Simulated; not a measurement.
Field-gradient calculation, with input and output: MgF2

The run: field-gradient calculation of MgF2 (Pnnm, 6 atoms in the cell). Method and program: DFT, r2SCAN, plane-wave PAW, default files, scalar-relativistic, no spin polarisation.

It belongs to a series of runs on one base structure; here: functional r2SCAN at the relaxed positions. Figures and captions count atoms from 1; the log counts them from 0 in places.

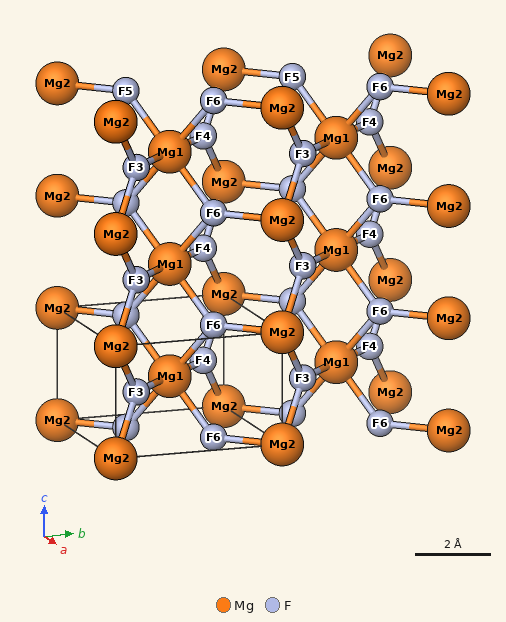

Fig. 1: The structure as given in the input (ball-and-stick view of the cell of the calculation, repeated 1 × 2 × 3, seen slightly off an axis; atoms are numbered from 1 in the order of the input).

Input:
```yaml
crystal:
  lattice:
    - [4.643975, 0.0, 0.0]
    - [0.0, 4.734953, 0.0]
    - [0.0, 0.0, 3.09233]
  atoms:
    - { symbol: Mg, position: [0.5, 0.5, 0.5] }
    - { symbol: Mg, position: [0.0, 0.0, 0.0] }
    - { symbol: F, position: [0.8000401292, 0.1933807263, 0.5] }
    - { symbol: F, position: [0.1999598708, 0.8066192737, 0.5] }
    - { symbol: F, position: [0.3000401292, 0.3066192737, 0.0] }
    - { symbol: F, position: [0.6999598708, 0.6933807263, 0.0] }
kpoints:
  mp_grid: { grid: [7, 7, 11] }
scf:
  occupations: { method: fermi_dirac, width: 0.01 }
hamiltonian:
  xc: r2scan
  pseudopotentials: { kind: paw }
output:
  forces: true
  stress: true
  populations: true
  efg: { quadrupole_moments_barn: { Mg: 0.1994 }, contact_densities: true }
```

Run on 1 thread of Arm Neoverse N1, 54 GiB of memory available, shared host.

Command:
```bash
dft run input.yaml --threads 1 --pin off --max-ram 3072MiB --backend cpu --events-out ev --progress --plain --runs-dir out
```

Output:
```
Engine: dft, aarch64-unknown-linux-gnu
Pseudopotentials: kind: paw
Pseudopotential: Mg, paw, valence charge 10, recommended cutoff 500 eV (meta_gga), Mg.paw
Pseudopotential: F, paw, valence charge 7, recommended cutoff 500 eV (meta_gga), F.paw
Functional definition: r2SCAN
  parameter k0 = 0.174
  parameter k1 = 0.065
  parameter a1 = 4.9479
  exchange = r2scan_x(k0 = k0, k1 = k1, a1 = a1)
  correlation = r2scan_c
Crystal: 6 atoms, lattice volume = 67.997 Å³
Basis set: ecut = 500 eV, 1727 PW (Γ), exchange–correlation on 144×144×96 points (64 copies of the dense FFT grid, shifted against one another)
Bands: 30, of which v1, the nominal top of the filled ones, is band 24 counted from 1 (23 counted from 0)
Symmetry: 8 space group operations
Space group: Pnnm (ITA 58), of the structure as read, at distance tolerance 4.1e-5 Å
k-points: 96 of 539
Non-local potential: Mg, projectors of the file, l = 0: 3, l = 1: 2, l = 2: 1
Non-local potential: F, projectors of the file, l = 0: 2, l = 1: 2, l = 2: 1
PAW form: soft (Blöchl's): semilocal exchange-correlation on the pseudo side does not see the compensation charge
PAW frozen core: Mg, regenerated for the run's functional (the file was generated under x = pbe(κ = 0.804, μ = 0.2195149727645171), c = pbe(β = 0.06672455060314922))
PAW frozen core: F, regenerated for the run's functional (the file was generated under x = pbe(κ = 0.804, μ = 0.2195149727645171), c = pbe(β = 0.06672455060314922))
PAW one-centre angular grid: Mg, 302 points (default); XC on 224 Gauss nodes
PAW one-centre angular grid: F, 302 points (default); XC on 160 Gauss nodes
Initial density: superposition of atomic densities (neutral atoms: chi_scale 0, normalization atom), corrected by the library's trained network
Initial wavefunctions: pseudopotential atomic-orbital guess
Functional: x = r2scan, c = r2scan; τ floored in thin density (d = 2e-4 eV/Å³)
SCF iter   1: F=—  HF=-7103.086202 eV  |F-HF|=—  |Δ(HF+E_count)|=         —  Δρ=8.89e-3  dr2=3.52e-2  dr2_τ=1.35e-1  ethr=1.77e-3  ⟨swp⟩=6.2  Hψ=13668  notcnv=0
preconditioner: auto → Resta (q_TF=auto, 2.574 Å⁻¹)  ε∞=2.5  [insulator: Δε(μ)=7.931 eV  Ē_g=20.878 eV  σ=0.010 eV  W_gap=1.00  n_scr=18 (ndim 8)  ℏωp=25.5 eV  f_vac=0.102  D(μ)=0.00/eV (n_scr^D=0)  ε∞_Penn≈2.5]
SCF iter   2: F=—  HF=-7103.204357 eV  |F-HF|=—  |Δ(HF+E_count)|=   1.18e-1  Δρ=4.04e-3  dr2=4.50e-3  dr2_τ=8.77e-4  ethr=7.33e-5  ⟨swp⟩=3.0  Hψ=6584  notcnv=0  defer=164
SCF iter   3: F=—  HF=-7103.204590 eV  |F-HF|=—  |Δ(HF+E_count)|=   2.33e-4  Δρ=1.21e-3  dr2=6.66e-4  dr2_τ=7.96e-5  ethr=9.38e-6  ⟨swp⟩=3.0  Hψ=3920  notcnv=0  defer=164
SCF iter   4: F=—  HF=-7103.204517 eV  |F-HF|=—  |Δ(HF+E_count)|=   7.35e-5  Δρ=3.25e-4  dr2=2.59e-5  dr2_τ=5.44e-6  ethr=1.39e-6  ⟨swp⟩=2.1  Hψ=4259  notcnv=0  defer=164
SCF iter   5: F=—  HF=-7103.204515 eV  |F-HF|=—  |Δ(HF+E_count)|=   1.73e-6  Δρ=5.55e-5  dr2=9.57e-7  dr2_τ=3.52e-7  ethr=5.39e-8  ⟨swp⟩=2.0  Hψ=4222  notcnv=0  defer=164
SCF iter   6: F=-7103.204516 eV  HF=-7103.204516 eV  |F-HF|=1.65e-8  |Δ(HF+E_count)|=   1.02e-6  Δρ=7.21e-6  dr2=1.03e-8  dr2_τ=5.18e-9  ethr=2.08e-10  ⟨swp⟩=9.2  Hψ=13404  notcnv=0
SCF 1 converged in 6 iterations: F = -7103.204516 eV  dr2 = 1.03e-8
  greatest PAW one-centre occupation: 1.000 electrons in one spin orbital (limit 2), on the Mg atom at site 1 (counted from 0), in its partial waves of l = 0
SCF converged after 6 iterations
Free energy (F): -7103.204516 eV
Harris-Foulkes:  -7103.204516 eV  (|F-HF|=1.65e-8)
Internal energy: -7103.204516 eV  (E = F + TS)
E sigma→0 (E₀):  -7103.204516 eV
Fermi energy:    5.274161 eV
--- Per-component energies (eV) ---
  E_band       = -896.245922
  E_kinetic    = 990.291142
  E_local      = -5388.855715  (includes V_loc(G=0)·N_el)
  E_nonlocal   = 481.732305
  E_hartree    = 1947.566469
  E_xc         = -374.579216
  E_vxc        = -549.024624  (∫ρ·V_xc dr)
  E_paw        = -1405.749747  (= ΣΔE_a)
  E_vpaw       = -365.727503  (= ΣTr[D̂ρ^β])
  E_aug_tail   = 0.003984  (compensation charges beyond the density's cutoff)
  E_vtau       = 40.202865  (kinetic-family band-sum trace: ∫τ·v_τ [+ j·A + Jᵃ·Aᵃ] dr)
  E_ewald      = -3353.435756
  E_core_change = -0.177982  (= ΣΔE_core)
  E_smearing   = -0.000000  (= −TS)
  E_closure    = -0.000000  (closes the sum)
  Σ components = -7103.204516   (vs F -7103.204516, Δ=0.00e0)
--- Forces (eV/Å), atoms counted from 1 ---
  atom   1  Mg     0.00000000     0.00000000     0.00000000
  atom   2  Mg     0.00000000    -0.00000000     0.00000000
  atom   3  F      0.03195863    -0.02132973     0.00000000
  atom   4  F     -0.03195863     0.02132973     0.00000000
  atom   5  F      0.03195863     0.02132973     0.00000000
  atom   6  F     -0.03195863    -0.02132973     0.00000000
  max |Σ_I F_I| component: 6.94e-18 eV/Å
--- Stress (GPa, compression-positive) ---
       -3.610046       0.000000       0.000000
        0.000000      -4.524077       0.000000
        0.000000       0.000000      -4.706607
  P = ⅓ Tr σ = -4.2802 GPa (-42.802 kbar)
--- PAW observables at the nuclei: V_zz in 10²¹ V/m², potentials from the cell's mean, atoms counted from 1 ---
  atom   1  Mg V_zz =    +0.652366   η = 0.3723   by run symmetry: allowed   C_q = +3.1454 MHz
            electrostatic potential = -1100.609936 V   contact ρ = 7780.798414 e/Å³
  atom   2  Mg V_zz =    +0.652366   η = 0.3723   by run symmetry: allowed   C_q = +3.1454 MHz
            electrostatic potential = -1100.609936 V   contact ρ = 7780.798414 e/Å³
  atom   3  F  V_zz =    -4.955817   η = 0.3236   by run symmetry: allowed
            electrostatic potential = -735.916347 V   contact ρ = 3118.616527 e/Å³
  atom   4  F  V_zz =    -4.955817   η = 0.3236   by run symmetry: allowed
            electrostatic potential = -735.916347 V   contact ρ = 3118.616527 e/Å³
  atom   5  F  V_zz =    -4.955817   η = 0.3236   by run symmetry: allowed
            electrostatic potential = -735.916347 V   contact ρ = 3118.616527 e/Å³
  atom   6  F  V_zz =    -4.955817   η = 0.3236   by run symmetry: allowed
            electrostatic potential = -735.916347 V   contact ρ = 3118.616527 e/Å³
--- Band table (eV; the first three rows and the last of 96) ---
  k-point 0: bands = ["-72.0156", "-72.0149", "-37.1471", "-37.1458", "-37.1206", "-37.1186", "-37.1151", "-37.1122", "-20.3094", "-19.5916", "-19.5647", "-19.5264", "-2.4613", "-0.9399", "-0.5965", "-0.5633", "-0.4168", "-0.3899", "0.2083", "0.2476", "0.6926", "1.0603", "1.1173", "1.3920", "9.1554", "14.3834", "14.4206", "15.9277", "16.5265", "18.0296"]
  k-point 1: bands = ["-72.0155", "-72.0148", "-37.1463", "-37.1449", "-37.1205", "-37.1186", "-37.1181", "-37.1152", "-20.2820", "-19.5870", "-19.5611", "-19.5292", "-2.4117", "-0.8874", "-0.5720", "-0.5371", "-0.4916", "-0.4173", "0.1375", "0.1778", "0.5446", "1.0354", "1.0904", "1.3548", "9.4011", "14.5740", "14.6088", "16.0367", "16.5484", "17.9957"]
  k-point 2: bands = ["-72.0151", "-72.0145", "-37.1439", "-37.1426", "-37.1259", "-37.1235", "-37.1203", "-37.1185", "-20.2043", "-19.5744", "-19.5517", "-19.5407", "-2.2698", "-0.7374", "-0.6761", "-0.5111", "-0.5064", "-0.4704", "-0.0359", "0.0077", "0.1738", "0.9623", "1.0121", "1.2425", "10.0714", "15.0980", "15.1247", "16.2252", "16.6105", "17.9135"]
  k-point 95: bands = ["-72.0136", "-72.0136", "-37.1509", "-37.1506", "-37.1354", "-37.1353", "-37.1196", "-37.1193", "-19.7267", "-19.7184", "-19.5668", "-19.5621", "-2.1274", "-2.0994", "-1.4113", "-1.4076", "-0.2107", "-0.0238", "0.0671", "0.2150", "0.7816", "0.8018", "0.9095", "0.9217", "14.9561", "15.4140", "15.4672", "15.7335", "16.8485", "16.9012"]
--- Löwdin populations: 6 sites ---
  site symbol       q [e]
     0     Mg      8.3230
     1     Mg      8.3230
     2      F      7.7915
     3      F      7.7915
     4      F      7.7915
     5      F      7.7915
  spilling = 0.003917 (of n_electrons = 48.000000)
```

File populations.tsv:
```
# site	symbol	l	j	q
# orbitals = lowdin
# n_electrons = 48.000000
# spilling = 0.003917
0	Mg	0_2S	-	1.998158
0	Mg	0_3S	-	0.325185
0	Mg	1_2P	-	5.999690
1	Mg	0_2S	-	1.998158
1	Mg	0_3S	-	0.325185
1	Mg	1_2P	-	5.999690
2	F	0_2S	-	1.928861
2	F	1_2P	-	5.862614
3	F	0_2S	-	1.928861
3	F	1_2P	-	5.862614
4	F	0_2S	-	1.928861
4	F	1_2P	-	5.862614
5	F	0_2S	-	1.928861
5	F	1_2P	-	5.862614
```

Key numbers:

```tsv
quantity	value
outcome	converged
space group (tolerance 0.01 Å)	Pnnm (58)
electrons treated	48
free energy	−7103.2045 eV
Fermi energy	5.274 eV
gap on the k-point mesh	7.76 eV
pressure	−4.28 GPa
field gradient V_zz (10²¹ V/m²)	Mg 0.65, Mg 0.65, F −4.96, F −4.96, F −4.96, F −4.96
largest force (length of the vector)	0.038 eV/Å
wall time	53 s
peak memory	0.56 GiB
```
